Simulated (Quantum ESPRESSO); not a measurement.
## AlNi: 7 runs along one coordinate

System: AlNi (Cmmm, 2 atoms in the cell).
Method: Kohn-Sham DFT of a periodic cell, LDA, GBRV 1.5 LDA, spin-polarised (Quantum ESPRESSO 7.5).

The 7 runs differ only in the geometry, by an even scaling of the cell at fixed fractional positions. The structure derives from a Materials Project entry.

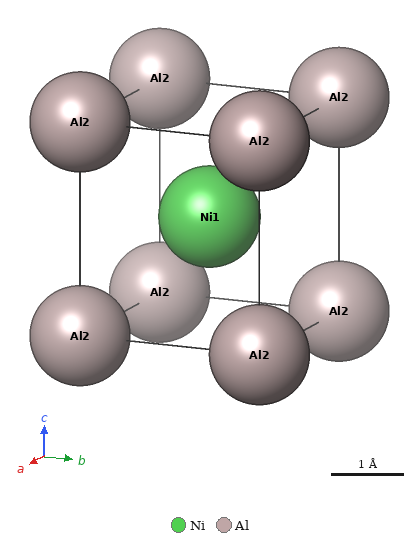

Figure 1. The structure of run 4 (spheres-only view of the cell of the calculation, seen slightly off an axis; atoms are numbered from 1 in the order of the input). An atom can appear more than once, as a periodic image.

## Input of run 4
```
&CONTROL
  calculation = 'scf'
  prefix = 'pwscf'
  outdir = './tmp'
  pseudo_dir = './pseudo'
  tprnfor = .true.
  tstress = .true.
  disk_io = 'nowf'
/
&SYSTEM
  ibrav = 0
  nat = 2
  ntyp = 2
  ecutwfc = 45
  ecutrho = 360
  nbnd = 20
  occupations = 'smearing'
  smearing = 'fd'
  degauss = 0.00367493
  nspin = 2
  starting_magnetization(1) = 0.0556
  starting_magnetization(2) = 0
/
&ELECTRONS
  conv_thr = 4d-10
  electron_maxstep = 120
  mixing_beta = 0.3
/
ATOMIC_SPECIES
Ni    58.6934 ni_lda_v1.4.uspp.F.UPF
Al    26.9815 al_lda_v1.uspp.F.UPF
CELL_PARAMETERS angstrom
   1.9386940000   -1.9531901500    0.0000000000
   1.9386940000    1.9531901500    0.0000000000
   0.0000000000    0.0000000000    3.0994300413
ATOMIC_POSITIONS crystal
Ni     0.5000000000    0.5000000000    0.5000000000
Al     0.0000000000    0.0000000000    0.0000000000
K_POINTS automatic
10 10 9 0 0 0
```

Command:
```bash
OMP_NUM_THREADS=1 mpirun -n 2 pw.x -nk 2 -in pw.in > pw.out
```

Run 5 differs from it as follows:
```diff
-   1.9386940000   -1.9531901500    0.0000000000
-   1.9386940000    1.9531901500    0.0000000000
-   0.0000000000    0.0000000000    3.0994300413
+   1.9515334073   -1.9661255611    0.0000000000
+   1.9515334073    1.9661255611    0.0000000000
+   0.0000000000    0.0000000000    3.1199566663
```

## Results, with one run withheld

```tsv
run	volume per atom (Å³)	free energy per atom, from the lowest run given (meV)	pressure (GPa)
1	11.032	8.06	6.82
2	11.267	1.04	2.50
3	11.502	0.00	−1.35
4	11.736	4.31	−4.83
5	11.971	?	?
6	12.206	26.93	−10.71
7	12.441	44.20	−13.18
```

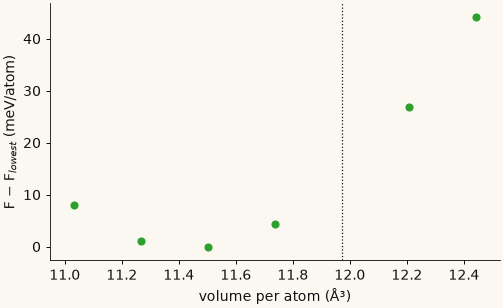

Figure 2. Free energy per atom of the runs given; the dotted line marks run 5.

Estimate the energy of run 5 from the others.

A cubic polynomial in V^(−2/3) (the Birch–Murnaghan form), fitted to the 6 runs given, misses them by at most 0.02 meV per atom. With x = V^(−2/3) − 0.19426 Å⁻², it reads F = 2.8249 − 2170.6 x + 3.7749e+05 x² + 4.3392e+05 x³ (meV per atom). At run 5 it gives 13.47 meV per atom, and the run itself gives 13.46. The slope of the fit gives a pressure −dF/dV of −7.75 GPa there, and the run prints −7.94 GPa. The two needn't agree exactly: the fit is approximate, and the printed stress carries an error of its own. The fit has its minimum at 11.426 Å³ per atom, where V d²F/dV² gives 185 GPa. Cell shape and fractional positions are held, so this is the stiffness under even scaling; the relaxed bulk modulus wasn't computed.

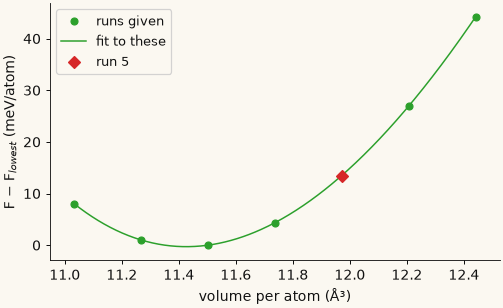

Figure 3. The fit and the withheld run.

## Some lines of the output (run 5)
```
[...]
     total energy              =    -349.94174851 Ry
     total energy              =    -349.93778665 Ry
     total energy              =    -349.94064126 Ry
     total energy              =    -349.93967400 Ry
     total energy              =    -349.94023582 Ry
     total energy              =    -349.94026427 Ry
     total energy              =    -349.94026649 Ry
     total energy              =    -349.94026660 Ry
     total energy              =    -349.94026662 Ry
     the Fermi energy is    13.4497 ev
!    total energy              =    -349.94026662 Ry
     The total energy is F=E-TS. E is the sum of the following terms:
     Computing stress (Cartesian axis) and pressure
          total   stress  (Ry/bohr**3)                   (kbar)     P=      -79.36
```

Time and hardware: 7 timed runs behind this (LDA single point; inputs of 2 atoms) needed 49 to 52 s of wall time each (median 51 s), on 2 MPI ranks of Arm Neoverse V2. The hosts were shared with other jobs, which can slow a run.
